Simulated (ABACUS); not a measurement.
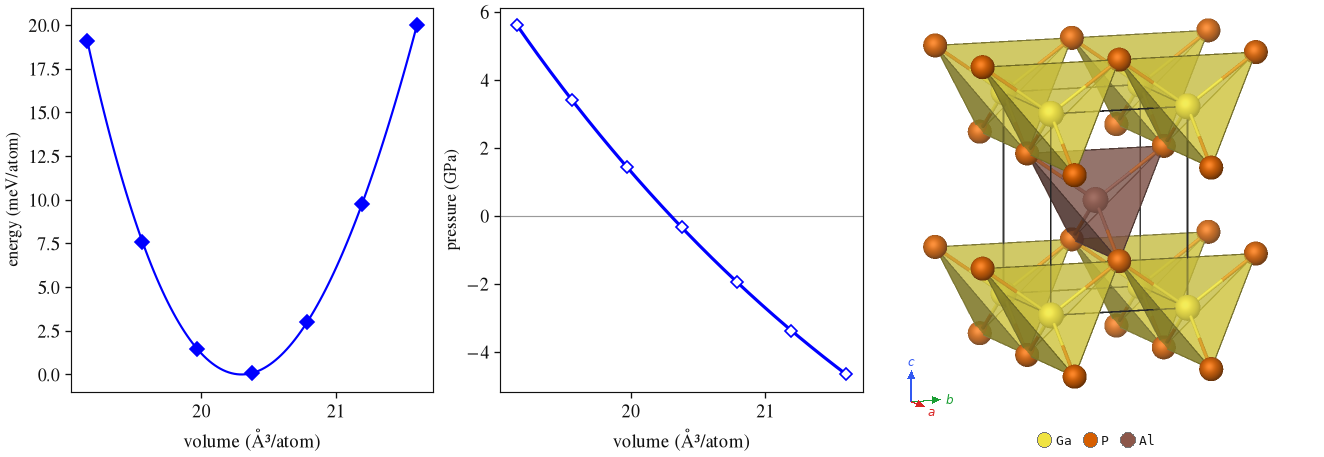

Plotted: energy and pressure against volume for AlGaP₂, space group P-4m2 (No. 115). The conventional cell is drawn beside the plot.

Structure:
```
Ga P Al
1.0
     3.86549    0.00000    0.00000
     0.00000    3.86549    0.00000
     0.00000    0.00000    5.45561
Ga P Al
1 2 1
Direct
  0.00000 0.00000 0.00000
  0.50000 0.00000 0.74961
  0.00000 0.50000 0.25039
  0.50000 0.50000 0.50000
```

Computed with ABACUS 3.10.1: DFT in plane waves or numerical atomic orbitals with pseudopotentials, no spin polarisation; energies at scaled volumes of the given cell, shape and fractions fixed, counted from the fit's minimum, third-order Birch-Murnaghan fit. Level: PBEsol.

- k mesh: 7×7×5
- occupations: Fermi–Dirac
- smearing width: 0.05 eV
- potentials: PseudoDojo NC SR 0.4.1 PBEsol standard
- wave cutoff: 1102 eV
- density cutoff: 4408 eV
- program settings: basis pw

Give the fitted equation-of-state parameters.

A third-order Birch–Murnaghan fit gives V0 = 20.30 Å³/atom, B0 = 85.6 GPa and B′ = 4.3.

How does the pressure vary with volume?

It falls from 5.61 GPa at volume 19.16 Å³/atom to −4.67 GPa at 21.60 Å³/atom, and changes sign near 20.30 Å³/atom.

Limits of the calculation: the atomic fractions, and in a volume scan the shape, are frozen while scaling, which makes layered, chain and framework solids too stiff.

Time and hardware: 8 timed runs behind this (PBEsol equation of state; inputs of 4 atoms) took 12 to 91 s of wall time each (median 13 s), on 4 MPI ranks of Intel Xeon 6975P-C (Granite Rapids). Launch command: `OMP_NUM_THREADS=1 mpirun -np 4 abacus > log`. The hosts were shared, so the times are rough.
